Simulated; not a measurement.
Nudged elastic band of B12HN12 (charge +1) (part 2 of 2)

B12HN12 (defect cell, 25 atoms in the cell, total charge +1); DFT PBE+D3(BJ), scalar-relativistic, plane waves, PAW, no spin polarisation; cutoff 420 eV, 2×2×2 k-mesh, Gaussian smearing of 0.02 eV. The structure derives from a Materials Project entry. It belongs to a series of runs on one base structure; here: climbing-image band for the jump of H by 1.41 A.

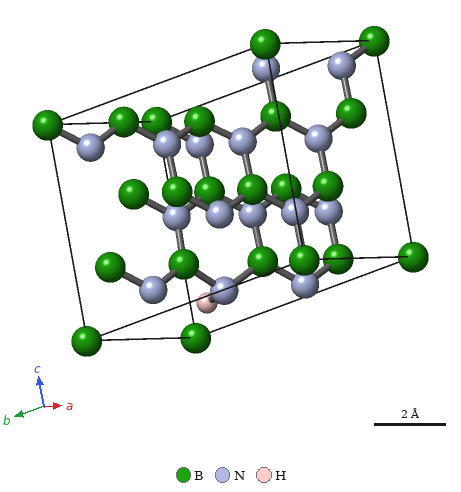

*The starting structure (ball-and-stick view of the cell of the calculation, seen at an oblique angle).*

```
SCF converged after 5 iterations
Free energy (F): -6533.068344 eV
Harris-Foulkes:  -6533.068344 eV  (|F-HF|=4.00e-8)
Internal energy: -6533.068344 eV  (E = F + TS)
E sigma→0 (E₀):  -6533.068344 eV
Fermi energy:    6.708277 eV
--- Per-component energies (eV) ---
  E_band       = -232.165835
  E_kinetic    = 2192.007713
  E_local      = -4176.444199  (includes V_loc(G=0)·N_el)
  E_nonlocal   = 692.019877
  E_hartree    = 1351.717545
  E_xc         = -1104.709688
  E_vxc        = -1370.526124  (∫ρ·V_xc dr)
  E_paw        = -2480.423422  (= ΣΔE_a)
  E_vpaw       = -272.656112  (= ΣTr[D̂ρ^β])
  E_aug_tail   = 0.000362  (compensation charges beyond the density's cutoff)
  E_ewald      = -3003.739746
  E_disp       = -3.496787  (pairwise vdW)
  E_smearing   = -0.000000  (= −TS)
  E_closure    = -0.000000  (closes the sum)
  E_deformation_potential = 13.655772  (in the stress; not in F)
  Σ components = -6533.068344   (vs F -6533.068344, Δ=0.00e0)
--- Forces (eV/Å), atoms counted from 1 ---
  atom   1  B      0.00311369     0.00123912    -0.00148300
  atom   2  B     -0.00117317     0.00366531    -0.00172040
  atom   3  B      0.00117790    -0.00366475    -0.00171293
  atom   4  B     -0.00047780     0.00754133     0.00347785
  atom   5  B     -0.00192549    -0.00781674     0.00273081
  atom   6  B     -0.00311476    -0.00123832    -0.00148210
  atom   7  B      0.00048493    -0.00754129     0.00348131
  atom   8  B     -0.00058443     0.00296630    -0.00103888
  atom   9  B      0.00058155    -0.00296701    -0.00103106
  atom  10  B      0.00324434    -0.00153753     0.00231771
  atom  11  B      0.00192421     0.00781728     0.00273180
  atom  12  B     -0.00324805     0.00153696     0.00231705
  atom  13  N      0.00277242    -0.00094611     0.00228678
  atom  14  N      0.00217231    -0.00212375     0.00102508
  atom  15  N     -0.00217306     0.00212398     0.00102631
  atom  16  N      0.00019671     0.00226493    -0.00485193
  atom  17  N     -0.00000026     0.00092473    -0.00187801
  atom  18  N     -0.00277274     0.00094623     0.00228834
  atom  19  N     -0.00019881    -0.00226530    -0.00485320
  atom  20  N      0.00245579     0.00172099    -0.00047567
  atom  21  N     -0.00245412    -0.00172117    -0.00047509
  atom  22  N      0.00258247    -0.00649925     0.00325686
  atom  23  N     -0.00000110    -0.00092474    -0.00187984
  atom  24  N     -0.00258244     0.00649898     0.00325791
  atom  25  H     -0.00000099     0.00000139    -0.00732694
  max |Σ_I F_I| component: 1.12e-5 eV/Å
--- Band table (eV) ---
  k-point 0: bands = ["-12.5998", "-12.1947", "-12.0966", "-12.0709", "-10.6187", "-10.3148", "-10.1464", "-10.1420", "-9.9134", "-9.8802", "-9.8003", "-9.7881", "-3.7986", "-3.6174", "-3.5480", "-3.5329", "-2.8510", "-2.7017", "-2.6682", "-2.6509", "-1.7034", "-0.4027", "-0.3045", "-0.2799", "-0.2454", "-0.1969", "-0.1554", "-0.0291", "0.0298", "0.4442", "0.4962", "0.5677", "1.0081", "1.0262", "1.0624", "1.2054", "1.9037", "2.2008", "2.2253", "2.3585", "2.4077", "2.9908", "3.3328", "3.3419", "3.6316", "3.6339", "3.8743", "3.8886", "9.2434", "9.5603", "9.9705", "10.0588", "10.5297", "10.5745", "10.8808", "11.0137", "12.3656", "12.5616", "13.0321", "13.0953", "13.7749", "15.2426", "15.2485", "15.4585", "15.5693", "15.6703", "15.8500", "15.9681", "16.0214", "16.0394", "16.2476", "16.3415", "16.4235"]
  k-point 1: bands = ["-12.9604", "-12.0214", "-11.6527", "-11.3667", "-11.3130", "-10.7467", "-10.4341", "-10.3862", "-10.3840", "-9.7876", "-9.2926", "-9.2074", "-4.0596", "-3.2780", "-3.0660", "-2.9741", "-2.8305", "-2.7955", "-2.7740", "-2.3955", "-2.3628", "-1.6552", "-0.8038", "-0.7111", "-0.3575", "-0.2936", "0.1959", "0.4234", "0.5383", "0.6034", "0.6556", "0.6898", "0.8823", "0.8918", "1.2942", "1.4569", "1.6340", "1.7781", "1.8740", "2.3316", "2.8092", "2.9367", "2.9847", "3.4222", "3.4704", "3.8024", "4.4173", "4.7452", "9.2532", "9.3802", "9.4654", "10.3104", "10.4789", "10.9462", "11.0330", "11.8583", "12.2654", "12.5647", "12.9159", "13.0046", "13.4980", "14.5099", "14.8436", "14.9599", "14.9899", "15.0742", "15.2216", "15.2649", "15.6183", "15.8023", "16.1871", "16.4250", "16.4949"]
  k-point 2: bands = ["-12.7833", "-12.3176", "-11.7224", "-11.4094", "-11.2692", "-11.1776", "-10.1570", "-9.9343", "-9.8308", "-9.7464", "-9.6002", "-9.4565", "-4.1640", "-4.0354", "-3.8666", "-3.5806", "-3.0455", "-2.7579", "-1.9707", "-1.1883", "-1.0376", "-0.8228", "-0.7787", "-0.7459", "-0.6993", "-0.6403", "-0.5878", "0.0117", "0.5444", "0.6677", "0.7510", "0.8581", "0.8861", "0.9227", "1.0146", "1.2208", "1.8498", "1.9080", "2.3602", "2.4936", "2.6185", "2.7104", "2.7503", "3.2511", "3.8138", "3.9055", "4.1250", "4.7553", "8.6613", "9.4314", "9.6829", "9.9234", "10.4083", "10.5436", "10.8764", "11.6556", "12.5883", "12.7117", "12.7689", "13.0078", "13.6510", "14.2399", "14.3959", "14.5141", "14.7553", "15.4271", "15.9286", "15.9680", "16.3262", "16.3422", "16.5688", "16.8639", "16.9799"]
  k-point 3: bands = ["-12.8672", "-12.4103", "-11.5178", "-11.1796", "-11.0416", "-10.9541", "-10.6598", "-10.4019", "-9.8253", "-9.6856", "-9.5535", "-9.5315", "-3.5387", "-3.3660", "-3.2965", "-3.2728", "-2.9949", "-2.7066", "-2.3951", "-1.7428", "-1.6436", "-1.6129", "-1.3904", "-1.1422", "-1.1202", "-1.0340", "-1.0053", "0.0657", "0.8530", "0.9313", "0.9868", "1.1858", "1.2236", "1.3078", "1.3143", "1.3870", "1.8196", "2.1932", "2.2851", "2.6423", "2.7478", "2.8323", "2.9111", "3.3161", "3.5405", "3.7709", "4.3910", "4.4550", "9.0767", "9.7752", "9.9012", "10.0829", "10.1251", "10.5521", "11.6020", "11.7007", "12.3100", "12.3211", "12.4086", "12.9127", "12.9375", "13.4184", "14.4737", "14.7131", "14.9669", "15.1904", "15.3533", "15.7040", "15.9295", "15.9517", "16.1551", "16.2387", "16.3544"]
this run last wrote the band of iteration 6 to [file]
--- NEB band (7 images, 6 band iterations, 228 SCF iterations) ---
  forward barrier  = 0.687288 eV
  backward barrier = 0.687288 eV
  lagrangian_above_aufbau_ev (what the smearing adds, to first order; not taken off the barriers): saddle image +0.000000 eV, end points +0.000000 and +0.000000 eV
  climbing image's point = of an order that was not read
  energies are F+E_penalty+E_count in eV, relative to image 0
  image     s (Å)  Δ vs image 0  max|band force component| (eV/Å)
      0    0.0000      0.000000                                 —
      1    0.3093      0.066766                          3.364e-2
      2    0.6186      0.310194                          3.924e-2
  *   3    0.9278      0.687288                          7.817e-3
      4    1.2370      0.310194                          3.924e-2
      5    1.5463      0.066766                          3.364e-2
      6    1.8557     -0.000000                                 —
  climbing-image geometry (image 3):
  cell:  # Å, volume = 217.9512 Å³
    - [-3.7615274009, -3.3394822066, -4.3376638254]
    - [3.7615274009, -3.3394822066, 4.3376638254]
    - [-3.7615274009, 3.3394822066, 4.3376638254]
  atoms:
    - { symbol: B, position: [0.17125221541524777, 0.7546300778038573, 0.9165384031808707] }
    - { symbol: B, position: [0.9993874235156199, -0.007861662835728811, 0.002833857563484865] }
    - { symbol: B, position: [0.333945930314664, 0.5034464244499497, 0.8260842326394033] }
    - { symbol: B, position: [0.8158803561684526, 0.23513169646857035, 0.08715658387036729] }
    - { symbol: B, position: [0.6953931619171789, 0.5269943568778177, 0.16585170894816947] }
    - { symbol: B, position: [0.1620811303008863, 0.2452862018414268, 0.41671119884742414] }
    - { symbol: B, position: [0.5174529949877643, 0.7712762233044139, 0.25258467630917114] }
    - { symbol: B, position: [0.33689447494527597, 0.0018366784919338036, 0.33552273717800735] }
    - { symbol: B, position: [0.9964388385302406, 0.4986282355863892, 0.4982755097083729] }
    - { symbol: B, position: [0.8362591708374649, 0.7531018694502893, 0.5824539155820905] }
    - { symbol: B, position: [0.6379401705014639, -0.029541447508515676, 0.6649345229696652] }
    - { symbol: B, position: [0.4970741373045783, 0.24619472135256204, 0.750176031944064] }
    - { symbol: N, position: [0.17146755107417064, 0.08658886521443131, 0.2510074003029784] }
    - { symbol: N, position: [0.9919252184192517, 0.3255013981282985, 0.33345058903652364] }
    - { symbol: N, position: [0.3414081280104007, 0.8415253816640738, 0.1669095171795596] }
    - { symbol: N, position: [0.8425518498433092, 0.5946974819440956, 0.4140935451325551] }
    - { symbol: N, position: [0.6612234678535103, 0.8283268725125881, 0.4995904168763892] }
    - { symbol: N, position: [0.16186579597376047, 0.5795398487206512, 0.7484546338861158] }
    - { symbol: N, position: [0.4907814459127081, 0.0715416730508641, 0.5854789609295323] }
    - { symbol: N, position: [0.3301152365851523, 0.32950338942617874, 0.6663429665418793] }
    - { symbol: N, position: [1.003218088262395, 0.8362277231229045, 0.8327214986784155] }
    - { symbol: N, position: [0.7800031402355858, 0.024585947047179355, 0.9224062824375604] }
    - { symbol: N, position: [0.6721098438171298, 0.33836693674787777, 1.0004367438594914] }
    - { symbol: N, position: [0.5533302267780325, 0.6424031725861988, 0.07791612858833932] }
    - { symbol: H, position: [0.6666666692957555, 0.834002380451693, 0.0006690503595691427] }
```

## The last band as extended XYZ (Å, eV, eV/Å)
```
25
Lattice="-3.7615 -3.3395 -4.3377 3.7615 -3.3395 4.3377 -3.7615 3.3395 4.3377" Properties=species:S:1:pos:R:3:forces:R:3 image=0 energy=-6533.75563
B    -1.2522   -0.0105    6.5060   -0.0010  -0.0005  -0.0006
B    -3.7620   -3.3897   -4.3485    0.0018   0.0093   0.0075
B    -2.4573   -0.0421    4.3077    0.0011   0.0071   0.0036
B    -2.5140   -3.3378   -2.1710   -0.0003   0.0004  -0.0012
B    -1.3046   -3.3846   -0.0299    0.0006   0.0097   0.0027
B    -1.2483    0.0023    2.1665    0.0017  -0.0017   0.0010
B    -0.0004   -3.3818    2.2312    0.0010   0.0024  -0.0043
B    -2.5092    0.0074    0.0090   -0.0036  -0.0011  -0.0004
B    -3.7617   -3.3114   -0.0067   -0.0007   0.0055  -0.0013
B    -2.5100   -3.3505    2.1683    0.0015  -0.0006  -0.0010
B    -5.0146    0.0081    0.0090    0.0014  -0.0020  -0.0010
B    -3.7619   -0.0029    2.1659   -0.0008  -0.0020  -0.0014
N    -1.2489   -0.0070    0.7202    0.0035  -0.0020   0.0003
N    -3.7619   -3.3212   -1.4483   -0.0001  -0.0023   0.0011
N     1.2542   -3.3357    2.8962    0.0003  -0.0021   0.0004
N    -2.5090   -3.3277    0.7190    0.0004   0.0002   0.0018
N    -1.2549   -3.3354    2.8962    0.0005  -0.0027  -0.0004
N    -1.2530    0.0138    5.0567    0.0000  -0.0002   0.0007
N    -3.7619    0.0090    0.7264    0.0003  -0.0015  -0.0001
N    -2.5050    0.0005    2.8891    0.0000  -0.0014  -0.0014
N    -3.7619   -3.3731    2.8830   -0.0002  -0.0011  -0.0018
N    -6.2751   -0.0055    0.7202   -0.0027  -0.0058  -0.0003
N    -5.0188   -0.0019    2.8891    0.0018   0.0006  -0.0003
N     0.0001   -3.6361    0.7246   -0.0013  -0.0074  -0.0017
H     0.0039   -4.6845    0.7322   -0.0051  -0.0008  -0.0021
25
Lattice="-3.7615 -3.3395 -4.3377 3.7615 -3.3395 4.3377 -3.7615 3.3395 4.3377" Properties=species:S:1:pos:R:3:forces:R:3 image=2 energy=-6533.44544
B    -1.2547   -0.0297    6.5075    0.0434   0.0186   0.0089
B    -3.7823   -3.3103   -4.3488    0.1038  -0.0549   0.0390
B    -2.4551   -0.0295    4.3087    0.1146   0.0670  -0.0654
B    -2.5145   -3.2414   -2.1585    0.0026  -0.1091  -0.0598
B    -1.2754   -3.5349   -0.0210   -0.0593  -0.0237  -0.0465
B    -1.2545    0.0311    2.1664    0.0310  -0.0027  -0.0171
B     0.0003   -3.4560    2.2160    0.0195   0.0347   0.1078
B    -2.5220   -0.0052    0.0073    0.0430   0.0353   0.0195
B    -3.7503   -3.3259   -0.0031    0.0286   0.0171  -0.0292
B    -2.5087   -3.3671    2.1660    0.0118  -0.0137   0.0170
B    -5.0214    0.1480   -0.0015    0.0063  -0.1603   0.0440
B    -3.7691    0.0181    2.1653    0.0107  -0.0198  -0.0075
N    -1.2625   -0.0169    0.7211    0.0516   0.0343  -0.0101
N    -3.7643   -3.2866   -1.4462    0.0380   0.0106  -0.0026
N     1.2501   -3.3895    2.8954    0.0275   0.0205   0.0003
N    -2.4938   -3.4183    0.7186    0.0270   0.0042  -0.0030
N    -1.2533   -3.3108    2.8896    0.0189  -0.0154  -0.0384
N    -1.2462    0.0252    5.0574    0.0186   0.0125   0.0185
N    -3.7769    0.0707    0.7240    0.0566  -0.0295   0.0018
N    -2.5106    0.0246    2.8886    0.0212   0.0224   0.0131
N    -3.7633   -3.3605    2.8854    0.0130   0.0153  -0.0070
N    -6.2934    0.2672    0.7218    0.1318  -0.5597  -0.0154
N    -5.0203   -0.0362    2.8946    0.0491   0.0006   0.0094
N     0.0440   -3.7692    0.7256    0.0145  -0.1110   0.0106
H     0.4306   -4.8182    0.7319   -0.8239   0.8064   0.0122
25
Lattice="-3.7615 -3.3395 -4.3377 3.7615 -3.3395 4.3377 -3.7615 3.3395 4.3377" Properties=species:S:1:pos:R:3:forces:R:3 image=4 energy=-6533.44544
B    -1.2531   -0.0311    6.5040   -0.0310   0.0027  -0.0171
B    -3.8141   -3.3100   -4.3666   -0.1146  -0.0670  -0.0654
B    -2.4869   -0.0291    4.3265   -0.1038   0.0549   0.0390
B    -2.5080   -3.2230   -2.1216   -0.0195  -0.0347   0.1078
B    -1.2478   -3.4875   -0.0015   -0.0063   0.1603   0.0440
B    -1.2530    0.0297    2.1699   -0.0434  -0.0186   0.0089
B     0.0068   -3.4376    2.1792   -0.0026   0.1091  -0.0599
B    -2.5189   -0.0136   -0.0031   -0.0286  -0.0171  -0.0292
B    -3.7472   -3.3343    0.0073   -0.0430  -0.0353   0.0195
B    -2.5001   -3.3576    2.1653   -0.0107   0.0198  -0.0075
B    -4.9938    0.1955   -0.0210    0.0593   0.0237  -0.0465
B    -3.7605    0.0277    2.1660   -0.0118   0.0137   0.0170
N    -1.2615   -0.0252    0.7197   -0.0186  -0.0125   0.0185
N    -3.7578   -3.2894   -1.4423   -0.0275  -0.0205   0.0003
N     1.2566   -3.3924    2.8914   -0.0380  -0.0106  -0.0026
N    -2.4924   -3.4102    0.7240   -0.0566   0.0295   0.0018
N    -1.2489   -3.3032    2.8946   -0.0491  -0.0006   0.0094
N    -1.2451    0.0169    5.0588   -0.0516  -0.0343  -0.0101
N    -3.7754    0.0788    0.7186   -0.0270  -0.0042  -0.0029
N    -2.5059    0.0210    2.8854   -0.0130  -0.0153  -0.0070
N    -3.7586   -3.3641    2.8886   -0.0212  -0.0224   0.0131
N    -6.3132    0.4297    0.7256   -0.0145   0.1110   0.0106
N    -5.0159   -0.0287    2.8896   -0.0189   0.0154  -0.0384
N     0.0242   -3.6067    0.7218   -0.1319   0.5597  -0.0154
H     0.8232   -5.2002    0.7319    0.8239  -0.8064   0.0122
25
Lattice="-3.7615 -3.3395 -4.3377 3.7615 -3.3395 4.3377 -3.7615 3.3395 4.3377" Properties=species:S:1:pos:R:3:forces:R:3 image=6 energy=-6533.75563
B    -1.2594   -0.0023    6.5041   -0.0017   0.0017   0.0010
B    -3.8119   -3.2973   -4.3677   -0.0011  -0.0071   0.0036
B    -2.5072    0.0502    4.3268   -0.0018  -0.0093   0.0075
B    -2.5073   -3.2971   -2.1064   -0.0011  -0.0024  -0.0043
B    -1.2546   -3.3476    0.0090   -0.0014   0.0020  -0.0009
B    -1.2555    0.0105    2.1683    0.0010   0.0005  -0.0006
B     0.0063   -3.3412    2.1666    0.0003  -0.0004  -0.0012
B    -2.5075   -0.0281   -0.0067    0.0007  -0.0055  -0.0013
B    -3.7600   -3.3469    0.0090    0.0036   0.0011  -0.0004
B    -2.5073   -3.3365    2.1659    0.0009   0.0020  -0.0014
B    -4.9646    0.0451   -0.0299   -0.0006  -0.0097   0.0027
B    -3.7592    0.0110    2.1683   -0.0014   0.0006  -0.0010
N    -1.2546   -0.0138    0.7191    0.0000   0.0002   0.0007
N    -3.7619   -3.3432   -1.4415   -0.0003   0.0021   0.0004
N     1.2542   -3.3578    2.8893    0.0001   0.0023   0.0011
N    -2.5073   -3.3485    0.7264   -0.0003   0.0015  -0.0001
N    -1.2504   -3.3376    2.8891   -0.0018  -0.0006  -0.0003
N    -1.2588    0.0070    5.0579   -0.0035   0.0020   0.0003
N    -3.7603   -0.0118    0.7190   -0.0004  -0.0002   0.0018
N    -2.5073    0.0336    2.8830    0.0002   0.0011  -0.0018
N    -3.7643   -3.3400    2.8891    0.0000   0.0014  -0.0014
N    -6.2693    0.2966    0.7246    0.0013   0.0074  -0.0017
N    -5.0143   -0.0041    2.8962   -0.0005   0.0027  -0.0004
N     0.0059   -3.3340    0.7202    0.0027   0.0058  -0.0003
H     1.2499   -5.3339    0.7322    0.0051   0.0008  -0.0021
```

## Summary

```csv
quantity,value
outcome,converged
"highest image above the start",0.687 eV
"highest image above the end",0.687 eV
electrons treated,96
wall time,77 s (CPU time 3.4 min)
peak memory,1 GiB
```

The k-point mesh may be coarse for a cell of this size, so the results may not be converged. Whether the highest image is a saddle point, and of what order, was not checked.

Hardware used: 4 threads of Arm Neoverse V2. The host was shared, and the program was a development build.
